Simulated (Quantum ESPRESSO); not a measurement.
# A series of single points on SiC

System: SiC (P6₃mc, 4 atoms in the cell).
Method: Kohn-Sham DFT of a periodic cell, PBEsol, PseudoDojo 0.4.1 SR PBEsol standard, no spin polarisation (Quantum ESPRESSO 7.5).

The 7 runs differ only in the geometry, by an even scaling of the cell at fixed fractional positions. The structure derives from an entry of the Crystallography Open Database.

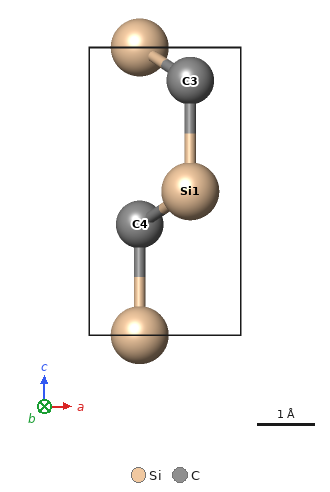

Figure 1. The structure of run 4 (ball-and-stick view of the cell of the calculation, along the b axis; atoms are numbered from 1 in the order of the input).

**Input of run 4**
```
&CONTROL
  calculation = 'scf'
  prefix = 'pwscf'
  outdir = './tmp'
  pseudo_dir = './pseudo'
  tprnfor = .true.
  tstress = .true.
  disk_io = 'nowf'
/
&SYSTEM
  ibrav = 0
  nat = 4
  ntyp = 2
  ecutwfc = 82
  nbnd = 14
  occupations = 'smearing'
  smearing = 'fd'
  degauss = 0.00367493
/
&ELECTRONS
  conv_thr = 8d-10
  electron_maxstep = 120
  mixing_beta = 0.5
/
ATOMIC_SPECIES
Si    28.0850 Si.upf
C     12.0110 C.upf
CELL_PARAMETERS angstrom
   3.0760000000    0.0000000000    0.0000000000
  -1.5380000000    2.6638941420    0.0000000000
   0.0000000000    0.0000000000    5.0480000000
ATOMIC_POSITIONS crystal
Si     0.6666666667    0.3333333333    0.5000000000
Si     0.3333333333    0.6666666667    0.0000000000
C      0.6666666667    0.3333333333    0.8850000000
C      0.3333333333    0.6666666667    0.3850000000
K_POINTS automatic
10 10 5 0 0 0
```

Command:
```bash
OMP_NUM_THREADS=1 pw.x -in pw.in > pw.out
```

Run 6 differs from it as follows:
```diff
-   3.0760000000    0.0000000000    0.0000000000
-  -1.5380000000    2.6638941420    0.0000000000
-   0.0000000000    0.0000000000    5.0480000000
+   3.1164783262    0.0000000000    0.0000000000
+  -1.5582391631    2.6989494007    0.0000000000
+   0.0000000000    0.0000000000    5.1144286705
```

**Results, with one run withheld**

```csv
run,volume per atom (Å³),"free energy per atom, from the lowest run given (meV)",pressure (GPa),gap on the mesh (eV)
1,9.721,30.00,15.80,2.23
2,9.927,13.23,10.12,2.26
3,10.134,3.45,4.97,2.30
4,10.341,0.00,0.30,2.33
5,10.548,2.30,−3.94,2.36
6,10.755,?,?,?
7,10.961,22.06,−11.27,2.37
```

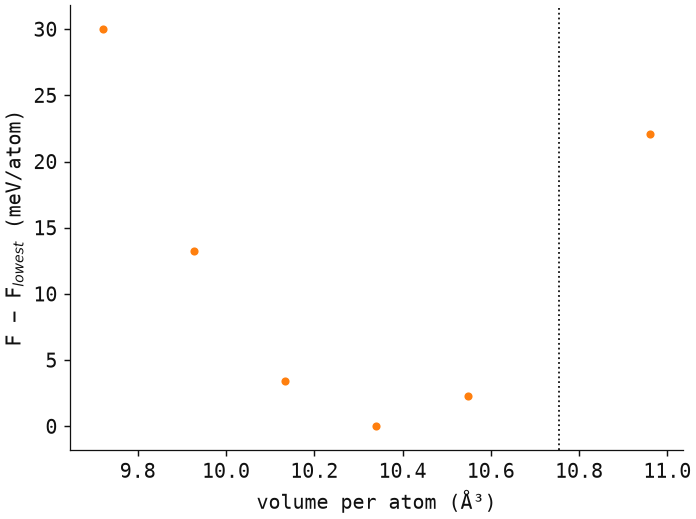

Figure 2. Free energy per atom of the runs given; the dotted line marks run 6.

What should run 6 give?

A cubic polynomial in V^(−2/3) (the Birch–Murnaghan form), fitted to the 6 runs given, misses them by at most 0.02 meV per atom. With x = V^(−2/3) − 0.21181 Å⁻², it reads F = 0.64276 + 986.71 x + 3.632e+05 x² − 41525 x³ (meV per atom). At run 6 it gives 9.85 meV per atom, and the run itself gives 9.82. The slope of the fit gives a pressure −dF/dV of −7.73 GPa there, and the run prints −7.78 GPa. The two needn't agree exactly: the fit is approximate, and the printed stress carries an error of its own. The fit has its minimum at 10.358 Å³ per atom, where V d²F/dV² gives 221 GPa. Cell shape and fractional positions are held, so this is the stiffness under even scaling; the relaxed bulk modulus wasn't computed. The gap on the mesh lies between 2.23 eV (run 1) and 2.39 eV (run 6); run 6 has 2.39 eV. These are gaps of this functional on this mesh, which can miss the band edges; they aren't the measured gap.

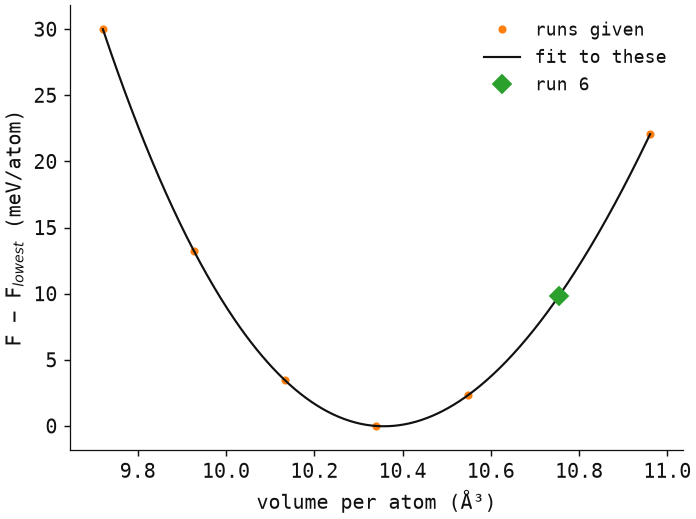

Figure 3. The fit and the withheld run.

**Some lines of the output (run 6)**
```
[...]
     number of k points=    42  Fermi-Dirac smearing, width (Ry)=  0.0037
     total energy              =     -40.81084617 Ry
     total energy              =     -41.01409980 Ry
     total energy              =     -41.01746655 Ry
     total energy              =     -41.01804526 Ry
     total energy              =     -41.01850246 Ry
     total energy              =     -41.01851836 Ry
     total energy              =     -41.01851866 Ry
     total energy              =     -41.01851867 Ry
     the Fermi energy is    10.5083 ev
!    total energy              =     -41.01851868 Ry
     The total energy is F=E-TS. E is the sum of the following terms:
     Computing stress (Cartesian axis) and pressure
          total   stress  (Ry/bohr**3)                   (kbar)     P=      -77.80
```

Run times: 7 timed runs behind this (PBEsol single point; inputs of 4 atoms) took 30 to 34 s of wall time each (median 33 s), on one thread of Arm Neoverse V1. The hosts were shared, so the times are rough.
